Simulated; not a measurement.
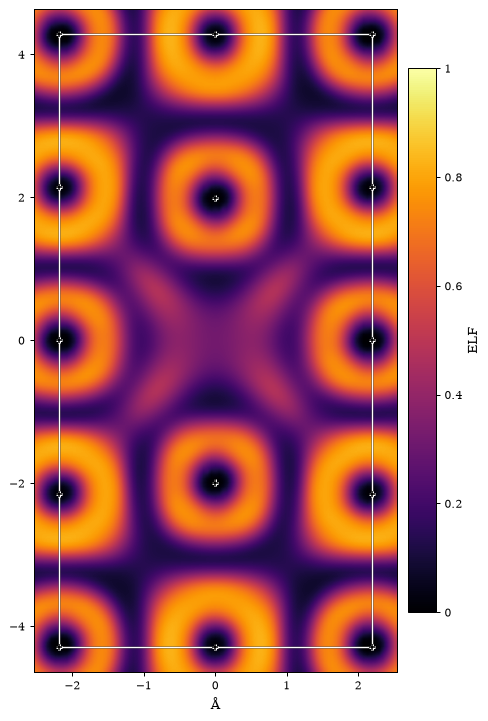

The electron localisation function on a plane through atoms (crosses mark nuclei in the plane).

Method: DFT r2SCAN, scalar-relativistic, plane waves, PAW.

Candidates:
A. WS₂, a = 3.18 Å, b = 3.18 Å, c = 16.95 Å, α = 90.00°, β = 90.00°, γ = 120.00°. Space group P-6m2; a cell that goes back to a database of computed crystals (as listed there, or changed since), not necessarily the ambient phase.
B. SnO₂, a = 6.56 Å, b = 6.90 Å, c = 3.20 Å, α = 90.00°, β = 90.00°, γ = 90.00°. Space group Cmmm; a structure from a database of computed crystals, not necessarily the ambient phase; changed on purpose from its base cell (strain -0.0500 x Voigt [0, 0, 0, 0, 0, 1], atoms carried along).
C. Ta₄N₃, a = 9.46 Å, b = 4.38 Å, c = 4.38 Å, α = 90.00°, β = 114.99°, γ = 90.00°. Space group C2/m; a structure from a database of computed crystals, not necessarily the ambient phase; changed on purpose from its base cell (strain +0.0450 x Voigt [0, 0, 0, 1, 0, 0], atoms carried along); computed without spin polarisation.

Which system is this?

Answer. Candidate C: Ta₄N₃ on the (101̄) plane of the conventional cell, which holds Ta and N. Ta–N (2.15 Å): the ELF peaks at about 0.80 in the valence shell of N, 0.6 Å from its nucleus, and is about 0.15 at the midpoint (no localised pair shows between them). Ta–N (2.19 Å): the ELF peaks at about 0.85 in the valence shell of N, 0.6 Å from its nucleus, and is about 0.20 at the midpoint: no shared electron pair shows on this line.

Timing: 3 timed runs behind this (r2SCAN single point; inputs of 3 to 7 atoms) took 61 s to 3.8 min of wall time each, on 1 to 2 threads of AMD EPYC (Zen 3) or Intel Xeon at 2.5 GHz (Skylake/Cascade Lake). Launch command of the longest: `dft run input.yaml --threads 2 --pin off --max-ram 5120MiB --backend cpu --events-out ev --progress --plain --runs-dir out`. The hosts were shared with other jobs. The program was a development build.
